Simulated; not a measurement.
Run report: GeS, single-point calculation

- system: GeS (4 atoms in the cell)
- method: DFT PBE, scalar-relativistic, plane waves, PAW, no spin polarisation

The structure derives from a Materials Project entry. It belongs to a series of runs on one base structure; here: a random strain and shift of atoms within the space group. Figures and captions count atoms from 1; the log counts them from 0 in places.

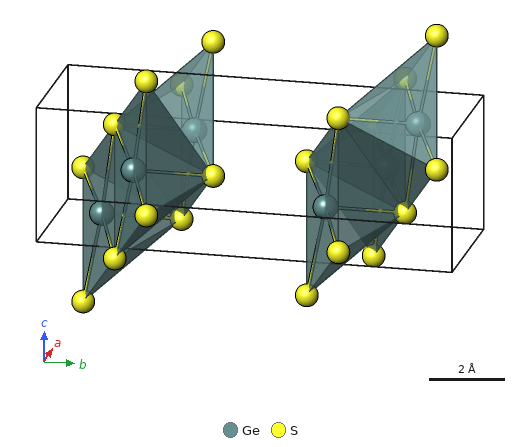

Fig. 1: The structure (polyhedral view of the cell 2 times as large as that of the calculation, set on its symmetry axes, seen at an oblique angle; polyhedra are completed across the faces of the cell).

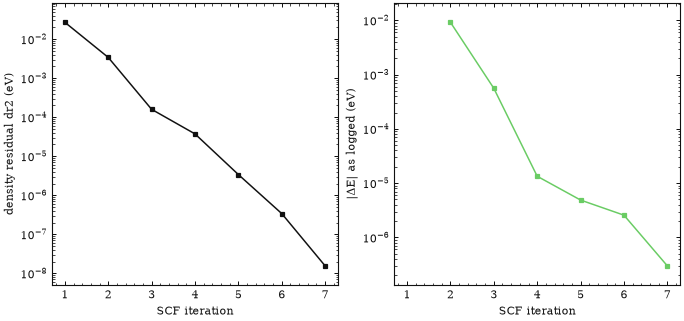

Fig. 2: Convergence of the self-consistent field: density residual dr2 and size of the energy change against the SCF iteration. The residual falls at every step.

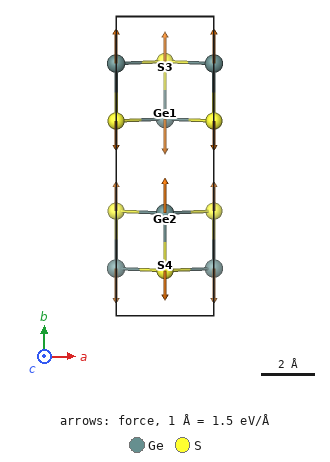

Fig. 3: Forces on the atoms as orange arrows (ball-and-stick view of the cell 2 times as large as that of the calculation, set on its symmetry axes, along the c axis; atoms are numbered from 1 in the order of the input). The largest act on Ge1, Ge2 (2.05 eV/Å); S3, S4 (1.74 eV/Å). The geometry is not a stationary point of this energy.

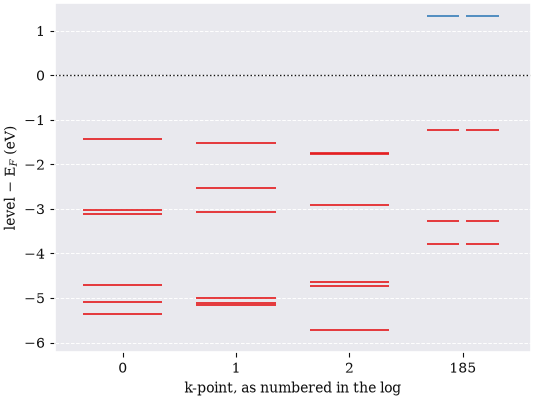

Fig. 4: Kohn–Sham levels near the Fermi level (dotted) at the few k-points that the log prints; levels within 0.02 eV of each other stand side by side. Among these points the highest filled and lowest empty levels are 2.54 eV apart; the gap on the full mesh, 0.93 eV, has an edge at a point that isn't printed.

The input that produced these results follows, with the program's output.

The input:
```yaml
crystal:
  lattice:
    - [1.8690938747, -5.7142745412, 0.0]
    - [1.8690938747, 5.7142745412, 0.0]
    - [0.0, 0.0, 3.7870258338]
  atoms:
    - { symbol: Ge, position: [0.842573384, 0.157426616, 0.25] }
    - { symbol: Ge, position: [0.157426616, 0.842573384, 0.75] }
    - { symbol: S, position: [0.6505760282, 0.3494239718, 0.25] }
    - { symbol: S, position: [0.3494239718, 0.6505760282, 0.75] }
basis:
  ecutwfc: 420
kpoints:
  mp_grid: { grid: [10, 10, 10] }
hamiltonian:
  xc: pbe
scf:
  occupations: { method: gaussian, width: 0.02 }
output:
  forces: true
  stress: true
  eigenvalues: true
```

The program's output:
```
Engine: dft, aarch64-unknown-linux-gnu
Pseudopotentials: kind: paw
Pseudopotential: Ge, paw, valence charge 14, recommended cutoff 420 eV (normal), Ge.paw
Pseudopotential: S, paw, valence charge 6, recommended cutoff 420 eV (normal), S.paw
Functional definition: PBE
  parameter kappa = 0.804
  parameter beta = 0.06672455060314922
  exchange = pbe_x(kappa = kappa, mu = beta*pi^2/3)
  correlation = pbe_c(beta = beta)
Crystal: 4 atoms, lattice volume = 80.895 Å³
Basis set: ecut = 420 eV, 1581 PW (Γ), exchange–correlation on 90×90×54 points (8 copies of the dense FFT grid, shifted against one another)
Bands: 24, of which v1, the nominal top of the filled ones, is band 20 counted from 1 (19 counted from 0)
Symmetry: 8 space group operations
Space group: Cmcm (ITA 63), of the structure as read, at distance tolerance 4.3e-5 Å
k-points: 186 of 1000
Non-local potential: Ge, projectors of the file, l = 0: 2, l = 1: 2, l = 2: 3, l = 3: 1
Non-local potential: S, projectors of the file, l = 0: 2, l = 1: 2, l = 2: 2
PAW form: soft (Blöchl's): semilocal exchange-correlation on the pseudo side does not see the compensation charge
PAW one-centre angular grid: Ge, 590 points (default); XC on 64 Gauss nodes
PAW one-centre angular grid: S, 110 points (default); XC on 64 Gauss nodes
Initial density: superposition of atomic densities (neutral atoms: chi_scale 0, normalization atom), corrected by the library's trained network
Initial wavefunctions: pseudopotential atomic-orbital guess
Functional: x = pbe(κ = 0.804, μ = 0.2195149727645171), c = pbe(β = 0.06672455060314922)
SCF iter   1: F=—  HF=-10394.522661 eV  |F-HF|=—  |Δ(HF+E_count)|=         —  Δρ=3.29e-3  dr2=2.70e-2  ethr=1.77e-3  ⟨swp⟩=6.0  Hψ=20788  notcnv=0
preconditioner: auto → Resta (q_TF=auto, 2.426 Å⁻¹)  ε∞=3.0  [insulator: Δε(μ)=0.935 eV  Ē_g=18.551 eV  σ=0.020 eV  W_gap=1.00  n_scr=26 (ndim 8)  ℏωp=26.1 eV  f_vac=0.003  D(μ)=0.00/eV (n_scr^D=0)  ε∞_Penn≈3.0]
SCF iter   2: F=—  HF=-10394.513459 eV  |F-HF|=—  |Δ(HF+E_count)|=   9.20e-3  Δρ=1.38e-3  dr2=3.40e-3  ethr=6.74e-5  ⟨swp⟩=2.0  Hψ=7083  notcnv=0
SCF iter   3: F=—  HF=-10394.512900 eV  |F-HF|=—  |Δ(HF+E_count)|=   5.59e-4  Δρ=4.58e-4  dr2=1.59e-4  ethr=8.50e-6  ⟨swp⟩=3.0  Hψ=8890  notcnv=0
SCF iter   4: F=—  HF=-10394.512886 eV  |F-HF|=—  |Δ(HF+E_count)|=   1.34e-5  Δρ=1.91e-4  dr2=3.73e-5  ethr=3.97e-7  ⟨swp⟩=2.0  Hψ=8148  notcnv=0
SCF iter   5: F=—  HF=-10394.512891 eV  |F-HF|=—  |Δ(HF+E_count)|=   4.88e-6  Δρ=5.69e-5  dr2=3.39e-6  ethr=9.32e-8  ⟨swp⟩=2.0  Hψ=7854  notcnv=0
SCF iter   6: F=—  HF=-10394.512894 eV  |F-HF|=—  |Δ(HF+E_count)|=   2.57e-6  Δρ=2.05e-5  dr2=3.39e-7  ethr=8.48e-9  ⟨swp⟩=3.0  Hψ=8184  notcnv=0
SCF iter   7: F=-10394.512894 eV  HF=-10394.512894 eV  |F-HF|=3.83e-9  |Δ(HF+E_count)|=   2.99e-7  Δρ=4.79e-6  dr2=1.55e-8  ethr=2.50e-10  ⟨swp⟩=5.4  Hψ=17393  notcnv=0
SCF 1 converged in 7 iterations: F = -10394.512894 eV  dr2 = 1.55e-8
  greatest PAW one-centre occupation: 0.999 electrons in one spin orbital (limit 2), on the Ge atom at site 1 (counted from 0), in its partial waves of l = 2
SCF converged after 7 iterations
Free energy (F): -10394.512894 eV
Harris-Foulkes:  -10394.512894 eV  (|F-HF|=3.83e-9)
Internal energy: -10394.512894 eV  (E = F + TS)
E sigma→0 (E₀):  -10394.512894 eV
Fermi energy:    8.656628 eV
--- Per-component energies (eV) ---
  E_band       = -295.051177
  E_kinetic    = 438.585798
  E_local      = -5435.720795  (includes V_loc(G=0)·N_el)
  E_nonlocal   = 886.833529
  E_hartree    = 2369.547514
  E_xc         = -347.620583
  E_vxc        = -306.609058  (∫ρ·V_xc dr)
  E_paw        = -5230.441663  (= ΣΔE_a)
  E_vpaw       = -617.229699  (= ΣTr[D̂ρ^β])
  E_aug_tail   = 0.000571  (compensation charges beyond the density's cutoff)
  E_ewald      = -3075.697265
  E_smearing   = -0.000000  (= −TS)
  E_closure    = -0.000000  (closes the sum)
  Σ components = -10394.512894   (vs F -10394.512894, Δ=0.00e0)
--- Forces (eV/Å), atoms counted from 1 ---
  atom   1  Ge    -0.00000000    -2.04762900     0.00000000
  atom   2  Ge     0.00000000     2.04762900    -0.00000000
  atom   3  S      0.00000000     1.74271609    -0.00000000
  atom   4  S     -0.00000000    -1.74271609     0.00000000
  max |Σ_I F_I| component: 4.44e-16 eV/Å
--- Stress (GPa, compression-positive) ---
        8.415522      -0.000000      -0.000000
       -0.000000      16.316066      -0.000000
       -0.000000      -0.000000       7.772662
  P = ⅓ Tr σ = 10.8347 GPa (108.347 kbar)
--- Band table (eV; the first three rows and the last of 186) ---
  k-point 0: bands = ["-16.5761", "-16.5741", "-16.5652", "-16.5596", "-16.5552", "-16.5184", "-16.5107", "-16.5095", "-16.4901", "-16.4885", "-7.6432", "-4.9052", "0.3991", "1.6938", "3.2928", "3.5763", "3.9555", "5.5389", "5.6411", "7.2290", "11.0705", "12.7137", "12.9640", "13.0682"]
  k-point 1: bands = ["-16.5752", "-16.5744", "-16.5648", "-16.5608", "-16.5538", "-16.5188", "-16.5105", "-16.5087", "-16.4903", "-16.4893", "-7.5651", "-4.9034", "0.1063", "1.6905", "3.4926", "3.5406", "3.6661", "5.5963", "6.1143", "7.1368", "11.3382", "12.0886", "12.2591", "12.9225"]
  k-point 2: bands = ["-16.5752", "-16.5728", "-16.5639", "-16.5638", "-16.5499", "-16.5201", "-16.5096", "-16.5065", "-16.4917", "-16.4911", "-7.3348", "-4.9326", "-0.4605", "1.4986", "2.9355", "3.9307", "4.0200", "5.7436", "6.8874", "6.9154", "10.9655", "11.0594", "11.8900", "12.5664"]
  k-point 185: bands = ["-16.5741", "-16.5741", "-16.5644", "-16.5644", "-16.5313", "-16.5313", "-16.5024", "-16.5024", "-16.4974", "-16.4974", "-5.8998", "-5.8998", "-0.9463", "-0.9463", "4.8693", "4.8693", "5.3890", "5.3890", "7.4361", "7.4361", "9.9787", "9.9787", "10.3219", "10.3219"]
```

Results in brief:

| quantity | value |
| --- | --- |
| outcome | converged |
| space group (tolerance 0.01 Å) | Cmcm (63) |
| electrons treated | 40 |
| free energy | −10394.5129 eV |
| Fermi energy | 8.657 eV |
| gap on the k-point mesh | 0.93 eV |
| pressure | 10.83 GPa |
| largest force (length of the vector) | 2.048 eV/Å |
| hardware | 1 thread of an Arm (aarch64) CPU, shared host |
| wall time | 24 s |
| peak memory | 0.54 GiB |
